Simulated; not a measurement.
# Hf (P6_3/mmc): further runs

Runs on Hf. Level: PBEsol. Tasks: relaxation of cell and atoms.

Program: an electronic-structure code. These are calculated values, not measurements. Logs are shortened: lines on timing, memory, paths and dates and some standing lists are left out, and cuts for length are marked.

### Step 1. Starting point

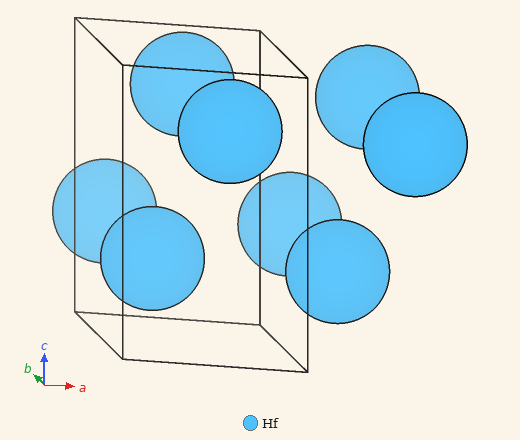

The structure, seen slightly off an axis (hafnium blue).

### Step 2. Relaxation of cell and atoms, PBEsol, target pressure 5 GPa, at which the enthalpy is minimised

Input file input.yaml:

```yaml
crystal:
  lattice:
    - [3.1967, 0.0, 0.0]
    - [-1.59835, 2.7684234083, 0.0]
    - [0.0, 0.0, 5.0578]
  atoms:
    - { symbol: Hf, position: [0.6666666667, 0.3333333333, 0.75] }
    - { symbol: Hf, position: [0.3333333333, 0.6666666667, 0.25] }
hamiltonian:
  xc: pbesol
  pseudopotentials: { kind: paw }
kpoints:
  mp_grid: { grid: [10, 10, 5] }
scf:
  occupations: { method: fermi_dirac, width: 0.05 }
output:
  forces: true
  stress: true
  eigenvalues: true
relax:
  f_tol: 0.01
  max_steps: 40
  cell: { stress_tol: 0.05, p_target: 5.0 }
```

Potentials or basis: built-in PAW.

Command:

```console
> dft run input.yaml --threads 2 --pin off --max-ram 5632MiB --backend cpu --events-out ev --progress --plain --runs-dir out
```

The program printed:

```text
Warning: RAYON_NUM_THREADS=2 ignored (pool sized by the plan → 2); use --threads N
Engine: dft, x86_64-unknown-linux-gnu
Pseudopotentials: kind: paw
Pseudopotential: Hf, paw, valence charge 26, recommended cutoff 420 eV (normal), Hf.paw
Functional definition: PBEsol
  exchange = pbesol_x
  correlation = pbesol_c
Crystal: 2 atoms, lattice volume = 44.761 Å³
Basis set: ecut = 420 eV, 881 PW (Γ), exchange–correlation on 48×48×72 points (8 copies of the dense FFT grid, shifted against one another)
Bands: 32, of which v1, the nominal top of the filled ones, is band 26 counted from 1 (25 counted from 0)
Symmetry: 24 space group operations
Space group: P63/mmc (ITA 194), of the structure as read, at distance tolerance 3.6e-5 Å
k-points: 42 of 500
Non-local potential: Hf, projectors of the file, l = 0: 3, l = 1: 2, l = 2: 2, l = 3: 3
PAW form: soft (Blöchl's): semilocal exchange-correlation on the pseudo side does not see the compensation charge
PAW frozen core: Hf, regenerated for the run's functional, and the local potential with it (the file was generated under x = pbe(κ = 0.804, μ = 0.2195149727645171), c = pbe(β = 0.06672455060314922))
PAW one-centre angular grid: Hf, 590 points (default); XC on 64 Gauss nodes
Initial density: superposition of atomic densities (neutral atoms: chi_scale 0, normalization atom), corrected by the library's trained network
Initial wavefunctions: pseudopotential atomic-orbital guess
Functional: x = pbesol(κ = 0.804, μ = 0.12345679012345678), c = pbesol(β = 0.046)
SCF iter   1: F=—  HF=-31196.037117 eV  |F-HF|=—  |Δ(HF+E_count)|=         —  Δρ=2.94e-3  dr2=1.58e-3  ethr=1.77e-3  ⟨swp⟩=4.8  Hψ=4482  notcnv=0
preconditioner: auto → Kerker (q_TF=auto, 2.797 Å⁻¹)  [metal: Δε(μ)=0.138 eV  Ē_g=17.506 eV  σ=0.050 eV  W_gap=0.45  n_scr=22 (ndim 8)  ℏωp=38.5 eV  f_vac=0.000  D(μ)=1.26/eV (n_scr^D=2)]
SCF iter   2: F=—  HF=-31196.037557 eV  |F-HF|=—  |Δ(HF+E_count)|=   4.41e-4  Δρ=1.71e-3  dr2=5.04e-4  ethr=3.04e-6  ⟨swp⟩=2.1  Hψ=2662  notcnv=0
SCF iter   3: F=—  HF=-31196.037769 eV  |F-HF|=—  |Δ(HF+E_count)|=   2.11e-4  Δρ=5.94e-4  dr2=1.03e-4  ethr=9.70e-7  ⟨swp⟩=2.2  Hψ=2204  notcnv=0
SCF iter   4: F=—  HF=-31196.037745 eV  |F-HF|=—  |Δ(HF+E_count)|=   2.40e-5  Δρ=1.46e-4  dr2=6.97e-6  ethr=1.98e-7  ⟨swp⟩=2.0  Hψ=2407  notcnv=0  defer=1
SCF iter   5: F=—  HF=-31196.037758 eV  |F-HF|=—  |Δ(HF+E_count)|=   1.31e-5  Δρ=2.65e-5  dr2=2.12e-7  ethr=1.34e-8  ⟨swp⟩=2.1  Hψ=2428  notcnv=0  defer=1
SCF iter   6: F=-31196.037758 eV  HF=-31196.037758 eV  |F-HF|=4.14e-8  |Δ(HF+E_count)|=   6.49e-8  Δρ=1.41e-5  dr2=5.84e-8  ethr=1.92e-10  ⟨swp⟩=6.2  Hψ=6143  notcnv=0
SCF 1 converged in 6 iterations: F = -31196.037758 eV  dr2 = 5.84e-8
relax step   1: F+E_penalty+E_count = -31196.03775780 eV  Δ(F+E_penalty+E_count) = +0.000e0 eV  max|allowed force component| = 2.961e-16 eV/Å  Δτ_max = 0.0000 Å  P = -3.919 GPa  Ω = 44.761 Å³  (6 SCF iters, dr2 threshold 1.00e-7 eV, accepted)
Crystal: 2 atoms, lattice volume = 38.645 Å³
Basis set: ecut = 420 eV, 749 PW (Γ), exchange–correlation on 48×48×72 points (8 copies of the dense FFT grid, shifted against one another)
Initial density: handed on by an earlier stage of this run
Initial wavefunctions: those handed on with the density
iter 1 solved again at ethr=5.39e-6 eV; its pass at ethr=3.10e-3 eV (dr2=2.80e-3 eV) is discarded
SCF iter   1: F=—  HF=-31195.864894 eV  |F-HF|=—  |Δ(HF+E_count)|=         —  Δρ=4.33e-3  dr2=3.29e-3  ethr=5.39e-6  ⟨swp⟩=2.1  Hψ=7269  notcnv=0
preconditioner: auto → Resta (q_TF=auto, 2.867 Å⁻¹)  ε∞=6.5  [insulator: Δε(μ)=0.157 eV  Ē_g=17.596 eV  σ=0.050 eV  W_gap=0.53  n_scr=22 (ndim 8)  ℏωp=41.4 eV  f_vac=0.000  D(μ)=0.77/eV (n_scr^D=2)  ε∞_Penn≈6.5]
SCF iter   2: F=—  HF=-31195.863800 eV  |F-HF|=—  |Δ(HF+E_count)|=   1.09e-3  Δρ=1.70e-3  dr2=5.48e-4  ethr=5.39e-6  ⟨swp⟩=2.0  Hψ=2430  notcnv=0
SCF iter   3: F=—  HF=-31195.863876 eV  |F-HF|=—  |Δ(HF+E_count)|=   7.65e-5  Δρ=9.95e-4  dr2=2.00e-4  ethr=1.05e-6  ⟨swp⟩=2.0  Hψ=2308  notcnv=0
SCF iter   4: F=—  HF=-31195.864015 eV  |F-HF|=—  |Δ(HF+E_count)|=   1.39e-4  Δρ=3.50e-4  dr2=3.40e-5  ethr=3.85e-7  ⟨swp⟩=2.0  Hψ=2428  notcnv=0  defer=1
SCF iter   5: F=—  HF=-31195.863987 eV  |F-HF|=—  |Δ(HF+E_count)|=   2.84e-5  Δρ=3.87e-5  dr2=5.21e-7  ethr=6.54e-8  ⟨swp⟩=2.0  Hψ=2428  notcnv=0  defer=1
SCF iter   6: F=-31195.863987 eV  HF=-31195.863987 eV  |F-HF|=7.04e-8  |Δ(HF+E_count)|=   1.82e-7  Δρ=8.80e-6  dr2=3.82e-8  ethr=3.85e-10  ⟨swp⟩=5.9  Hψ=5936  notcnv=0
SCF 2 converged in 6 iterations: F = -31195.863987 eV  dr2 = 3.82e-8
relax step   2: F+E_penalty+E_count = -31195.86398675 eV  Δ(F+E_penalty+E_count) = +1.738e-1 eV  max|allowed force component| = 1.480e-16 eV/Å  Δτ_max = 0.0000 Å  P = +15.194 GPa  Ω = 38.645 Å³  energy of the carried Pulay correction = +1.794e-3 eV  (6 SCF iters, dr2 threshold 2.00e-7 eV, accepted)
[... 26 lines left out ...]
SCF iter   3: F=—  HF=-31196.032763 eV  |F-HF|=—  |Δ(HF+E_count)|=   6.94e-9  Δρ=7.22e-6  dr2=2.28e-8  ethr=1.28e-10  ⟨swp⟩=2.0  Hψ=1905  notcnv=0
SCF iter   4: F=-31196.032763 eV  HF=-31196.032763 eV  |F-HF|=2.55e-10  |Δ(HF+E_count)|=   8.92e-9  Δρ=1.12e-6  dr2=5.55e-10  ethr=3.93e-11  ⟨swp⟩=4.5  Hψ=4848  notcnv=0
SCF 5 converged in 4 iterations: F = -31196.032763 eV  dr2 = 5.55e-10
relax step   5: F+E_penalty+E_count = -31196.03276346 eV  Δ(F+E_penalty+E_count) = +7.179e-4 eV  max|allowed force component| = 1.388e-16 eV/Å  Δτ_max = 0.0000 Å  P = +5.001 GPa  Ω = 41.406 Å³  energy of the carried Pulay correction = +9.526e-4 eV  (4 SCF iters, dr2 threshold 2.04e-8 eV, accepted)
Initial wavefunctions: pseudopotential atomic-orbital guess (no wavefunctions were taken with the density)
iter 1 solved again at ethr=4.93e-9 eV; its pass at ethr=3.10e-3 eV (dr2=2.56e-6 eV) is discarded
SCF iter   1: F=—  HF=-31196.031864 eV  |F-HF|=—  |Δ(HF+E_count)|=         —  Δρ=8.92e-5  dr2=4.26e-7  ethr=4.93e-9  ⟨swp⟩=3.8  Hψ=8916  notcnv=0
SCF iter   2: F=—  HF=-31196.031858 eV  |F-HF|=—  |Δ(HF+E_count)|=   6.18e-6  Δρ=6.99e-5  dr2=9.71e-7  ethr=8.19e-10  ⟨swp⟩=3.0  Hψ=3010  notcnv=0
SCF iter   3: F=—  HF=-31196.031857 eV  |F-HF|=—  |Δ(HF+E_count)|=   2.57e-7  Δρ=3.88e-5  dr2=2.41e-7  ethr=8.19e-10  ⟨swp⟩=2.0  Hψ=2348  notcnv=0
SCF iter   4: F=—  HF=-31196.031857 eV  |F-HF|=—  |Δ(HF+E_count)|=   1.08e-8  Δρ=5.07e-6  dr2=5.97e-9  ethr=4.63e-10  ⟨swp⟩=3.0  Hψ=2433  notcnv=0
SCF iter   5: F=—  HF=-31196.031857 eV  |F-HF|=—  |Δ(HF+E_count)|=  4.87e-10  Δρ=1.05e-6  dr2=1.30e-10  ethr=1.15e-11  ⟨swp⟩=2.0  Hψ=2431  notcnv=0
SCF iter   6: F=-31196.031857 eV  HF=-31196.031857 eV  |F-HF|=1.09e-11  |Δ(HF+E_count)|=  1.20e-10  Δρ=1.26e-7  dr2=2.94e-12  ethr=1.00e-12  ⟨swp⟩=6.7  Hψ=7104  notcnv=0
SCF 6 converged in 6 iterations: F = -31196.031857 eV  dr2 = 2.94e-12
relax step   6: F+E_penalty+E_count = -31196.03185739 eV  Δ(F+E_penalty+E_count) = +9.061e-4 eV  max|allowed force component| = 9.252e-17 eV/Å  Δτ_max = 0.0000 Å  P = +4.994 GPa  Ω = 41.406 Å³  stress off target by 1.29e-2 GPa  SCF on the basis re-selected at this cell (its energy is not comparable with the rows above)  (6 SCF iters)
basis re-selected at this cell: Δ(F+E_penalty+E_count) = +9.061e-4 eV, ΔP = -0.007 GPa vs the last step (what re-selecting the basis moved, of the pressure what is left beyond the Pulay correction that the steps carried, after the strain that the cell walked since its last selection, with what the two solves' SCF thresholds leave and, on support functions, any second-order correction that the steps lacked; it is no measure of the basis error at this ecutwfc). This SCF's stress stands 1.29e-2 GPa from its target on what of the cell is left free (relax.cell.stress_tol is 5.00e-2 GPa) and its largest allowed force component is 9.25e-17 eV/Å (relax.f_tol is 1.00e-2 eV/Å): within both
SCF converged after 6 iterations
Free energy (F): -31196.031857 eV
Harris-Foulkes:  -31196.031857 eV  (|F-HF|=1.09e-11)
Internal energy: -31196.023927 eV  (E = F + TS)
E sigma→0 (E₀):  -31196.027892 eV
Entropy (-TS):   -0.007931 eV (-3.965 meV/atom)
Fermi energy:    21.463249 eV
--- Per-component energies (eV) ---
  E_band       = 163.781768
  E_kinetic    = 855.017685
  E_local      = -9737.466353  (includes V_loc(G=0)·N_el)
  E_nonlocal   = -2476.700226
  E_hartree    = 4611.721234
  E_xc         = -597.717229
  E_vxc        = -534.808999  (∫ρ·V_xc dr)
  E_paw        = -13616.201945  (= ΣΔE_a)
  E_vpaw       = 2834.297120  (= ΣTr[D̂ρ^β])
  E_aug_tail   = -0.000003  (compensation charges beyond the density's cutoff)
  E_ewald      = -10237.179274
  E_core_change = 2.502183  (= ΣΔE_core)
  E_smearing   = -0.007931  (= −TS)
  E_closure    = -0.000000  (closes the sum)
  Σ components = -31196.031857   (vs F -31196.031857, Δ=0.00e0)
--- Forces (eV/Å), atoms counted from 1 ---
  atom   1  Hf    -0.00000000    -0.00000000    -0.00000000
  atom   2  Hf     0.00000000     0.00000000     0.00000000
  max |Σ_I F_I| component: 3.70e-17 eV/Å
--- Stress (GPa, compression-positive) ---
        4.996826       0.000000       0.000000
        0.000000       4.996826      -0.000000
        0.000000      -0.000000       4.987120
  P = ⅓ Tr σ = 4.9936 GPa (49.936 kbar)
--- Band table (eV; the first three rows and the last of 42) ---
  k-point 0: bands = ["-40.2091", "-40.1075", "-9.5219", "-8.5615", "-8.5615", "-8.3974", "-8.3974", "-8.3950", "9.8270", "9.8671", "9.8722", "9.8722", "9.8744", "9.8744", "9.8763", "9.8884", "9.8884", "9.8974", "9.9220", "9.9220", "9.9721", "9.9765", "13.8526", "17.5218", "22.4584", "22.6578", "22.6578", "22.9672", "23.5674", "23.5674", "24.2647", "24.2647"]
  k-point 1: bands = ["-40.1995", "-40.1173", "-9.4221", "-8.5460", "-8.5460", "-8.5115", "-8.4133", "-8.4133", "9.8283", "9.8560", "9.8560", "9.8664", "9.8730", "9.8757", "9.8757", "9.8973", "9.8973", "9.8991", "9.9292", "9.9292", "9.9725", "9.9761", "14.2511", "17.3631", "21.9189", "22.4815", "22.4815", "22.6343", "23.2600", "23.2600", "24.8721", "24.8721"]
  k-point 2: bands = ["-40.1743", "-40.1429", "-9.1538", "-8.8067", "-8.5052", "-8.5052", "-8.4545", "-8.4545", "9.8350", "9.8490", "9.8506", "9.8506", "9.8584", "9.8584", "9.8852", "9.8956", "9.9195", "9.9195", "9.9315", "9.9315", "9.9736", "9.9750", "15.3146", "16.5945", "21.4808", "21.9168", "22.4262", "22.4262", "22.7309", "22.7309", "26.0750", "26.0750"]
  k-point 41: bands = ["-40.1032", "-40.0992", "-9.2680", "-9.2532", "-9.0139", "-8.9119", "-8.6055", "-8.5739", "9.8577", "9.8667", "9.8703", "9.8760", "9.8792", "9.8826", "9.8931", "9.8964", "9.8968", "9.8988", "9.9002", "9.9076", "9.9484", "9.9487", "19.2198", "19.2390", "20.1527", "20.2864", "21.2720", "21.5262", "23.7084", "24.6330", "27.0021", "27.3908"]
--- Relaxed structure (5 steps of the walk, 5 accepted, 1 SCFs on fresh bases) ---
  F+E_penalty+E_count = -31196.03185739 eV   max|allowed force component| = 9.252e-17 eV/Å   (the final SCF, on the basis selected at the relaxed cell)
  cell:  # Å, volume = 41.4057 Å³
    - [3.114505888306958, -2.7743654496521145e-33, 3.756953213070571e-34]
    - [-1.557252944153479, 2.697241219510045, -2.6225339275692997e-18]
    - [5.944229349326448e-34, -4.791265692648706e-18, 4.928911733037845]
  atoms:
    - { symbol: Hf, position: [0.6666666666666666, 0.3333333333333333, 0.7500000000000001] }
    - { symbol: Hf, position: [0.3333333333333333, 0.6666666666666666, 0.25000000000000006] }
```

It took 14 s on 2 threads of Intel Xeon Platinum 8488C (Sapphire Rapids), shared host; peak memory 0.43 GiB.

What came out:

```
Free energy                                            : -31196.0319 eV
Relaxed volume                                         : 20.70 Å³/atom
Relaxed cell                                           : a = 3.115 Å, b = 3.115 Å, c = 4.929 Å, α = 90.00°, β = 90.00°, γ = 120.00°
Space group after relaxing (to 0.05 Å)                 : P6_3/mmc (No. 194)
Energy change on relaxing (the enthalpy is what falls) : +3.0 meV/atom
Ionic steps                                            : 6
Pressure after relaxing                                : 5.0 GPa
Band gap on the k mesh                                 : none (metal or under the smearing width)
```

Step by step:
```
step  energy change (eV)  largest force (eV/Å)  volume (Å³)
   1              0.0000                0.0000        44.76
   2              0.1738                0.0000        38.65
   3             -0.0028                0.0000        41.68
   4              0.0043                0.0000        41.43
   5              0.0050                0.0000        41.41
   6              0.0059                0.0000        41.41
```

Final structure:
```
Hf
1.0
     3.11451    0.00000    0.00000
    -1.55725    2.69724    0.00000
     0.00000    0.00000    4.92891
Hf
2
Direct
  0.66667 0.33333 0.75000
  0.33333 0.66667 0.25000
```

Caveat: the plane-wave basis is chosen anew once the cell has moved, so the energies of steps on either side of that aren't comparable; the PAW data sets come from PBE, with cores solved anew for the run's functional, which leaves a small shift of forces and pressure. The run has no spin-orbit coupling, so splittings on Hf are missing.

### Step 3. Relaxation of cell and atoms, PBEsol, target pressure 10 GPa, at which the enthalpy is minimised

input.yaml, as its differences from that of step 2:

```diff
@@ -22,2 +22,2 @@
   max_steps: 40
-  cell: { stress_tol: 0.05, p_target: 5.0 }
+  cell: { stress_tol: 0.05, p_target: 10.0 }
```

Potentials or basis: built-in PAW.

Command:

```console
> dft run input.yaml --threads 2 --pin off --max-ram 5632MiB --backend cpu --events-out ev --progress --plain --runs-dir out
```

It took 17 s on 2 threads of Intel Xeon Platinum 8488C (Sapphire Rapids), shared host; peak memory 0.43 GiB.

The run converged. Its results:

- Free energy: -31195.9638 eV
- Relaxed volume: 19.97 Å³/atom
- Relaxed cell: a = 3.075 Å, b = 3.075 Å, c = 4.876 Å, α = 90.00°, β = 90.00°, γ = 120.00°
- Space group after relaxing (to 0.05 Å): P6_3/mmc (No. 194)
- Energy change on relaxing (the enthalpy is what falls): +37.0 meV/atom
- Ionic steps: 8
- Pressure after relaxing: 10.0 GPa
- Band gap on the k mesh: none (metal or under the smearing width)

Step by step:
```tsv
step	energy change (eV)	largest force (eV/Å)	volume (Å³)
1	0.0000	0.0000	44.76
2	0.1869	0.0000	38.51
3	0.0601	0.0000	40.15
4	0.0725	0.0000	39.94
5	0.0724	0.0000	39.94
6	0.0736	0.0000	39.94
7	0.0740	0.0000	39.94
8	0.0740	0.0000	39.94
```

Final structure:
```
Hf
1.0
     3.07544    0.00000    0.00000
    -1.53772    2.66341    0.00000
     0.00000    0.00000    4.87570
Hf
2
Direct
  0.66667 0.33333 0.75000
  0.33333 0.66667 0.25000
```

Levels at points of the mesh, in eV from the Fermi level:
```csv
k point,band 24,band 25,band 26,band 27,band 28,band 29
"(0.00, 0.00, 0.00)",-4.07,1.14,1.19,1.19,1.49,2.14
"(0.00, -0.50, 0.00)",-3.19,-2.60,-0.53,0.75,1.03,1.89
```

Caveat: the plane-wave basis is chosen anew once the cell has moved, so the energies of steps on either side of that aren't comparable; the PAW data sets come from PBE, with cores solved anew for the run's functional, which leaves a small shift of forces and pressure.

### Step 4. Relaxation of cell and atoms, PBEsol, target pressure 20 GPa, at which the enthalpy is minimised

input.yaml, as its differences from that of step 3:

```diff
@@ -22,2 +22,2 @@
   max_steps: 40
-  cell: { stress_tol: 0.05, p_target: 10.0 }
+  cell: { stress_tol: 0.05, p_target: 20.0 }
```

Command:

```console
> dft run input.yaml --threads 2 --pin off --max-ram 5632MiB --backend cpu --events-out ev --progress --plain --runs-dir out
```

Wall time 14 s (2 threads of Intel Xeon Platinum 8488C (Sapphire Rapids), shared host); peak memory 0.43 GiB.

Results (log left out):

| Quantity | Value |
| --- | --- |
| Free energy | -31195.7446 eV |
| Relaxed volume | 18.78 Å³/atom |
| Relaxed cell | a = 3.009 Å, b = 3.009 Å, c = 4.792 Å, α = 90.00°, β = 90.00°, γ = 120.00° |
| Space group after relaxing (to 0.05 Å) | P6_3/mmc (No. 194) |
| Energy change on relaxing (the enthalpy is what falls) | +146.6 meV/atom |
| Ionic steps | 6 |
| Pressure after relaxing | 20.0 GPa |
| Band gap on the k mesh | none (metal or under the smearing width) |

Step by step:
```
step  energy change (eV)  largest force (eV/Å)  volume (Å³)
   1              0.0000                0.0000        44.76
   2              0.1842                0.0000        38.53
   3              0.3152                0.0000        37.38
   4              0.2910                0.0000        37.57
   5              0.2915                0.0000        37.56
   6              0.2932                0.0000        37.56
```

Final structure:
```
Hf
1.0
     3.00857    0.00000    0.00000
    -1.50428    2.60549    0.00000
     0.00000    0.00000    4.79179
Hf
2
Direct
  0.66667 0.33333 0.75000
  0.33333 0.66667 0.25000
```

Levels at points of the mesh, in eV from the Fermi level:
```
            k point  band 22  band 23  band 24  band 25  band 26  band 27  band 28  band 29  band 30  band 31
 (0.00, 0.00, 0.00)   -11.27    -7.94    -4.32     1.17     1.17     1.39     1.43     2.18     2.18     3.03
(0.00, -0.50, 0.00)   -11.30    -3.65    -3.49    -2.85    -0.35     0.72     1.07     1.97     7.14     7.78
```

Caveat: the volume moved by over 15 % within the run, which can make the end points rough; the plane-wave basis is chosen anew once the cell has moved, so the energies of steps on either side of that aren't comparable; the PAW data sets come from PBE, with cores solved anew for the run's functional, which leaves a small shift of forces and pressure.

### Step 5. The runs side by side

| cell | target pressure (GPa) | gap on the mesh (eV) | pressure (GPa) |
| --- | --- | --- | --- |
| relaxed to 5 GPa | 5 | none | 5.0 |
| relaxed to 10 GPa | 10 | none | 10.0 |
| relaxed to 20 GPa | 20 | none | 20.0 |

Alike in all rows: task relaxation of cell and atoms; level PBEsol; potentials or basis built-in PAW; no spin polarisation; k mesh 10 × 10 × 5; cutoff (eV) 420; smearing fermi-dirac 0.05 eV.

Caveats: the plane-wave basis is chosen anew once the cell has moved, so the energies of steps on either side of that aren't comparable; the PAW data sets come from PBE, with cores solved anew for the run's functional, which leaves a small shift of forces and pressure; the volume moved by over 15 % within the run, which can make the end points rough (some runs).

Total energies depend on the potentials used, so only differences within one code and one set of settings carry meaning.
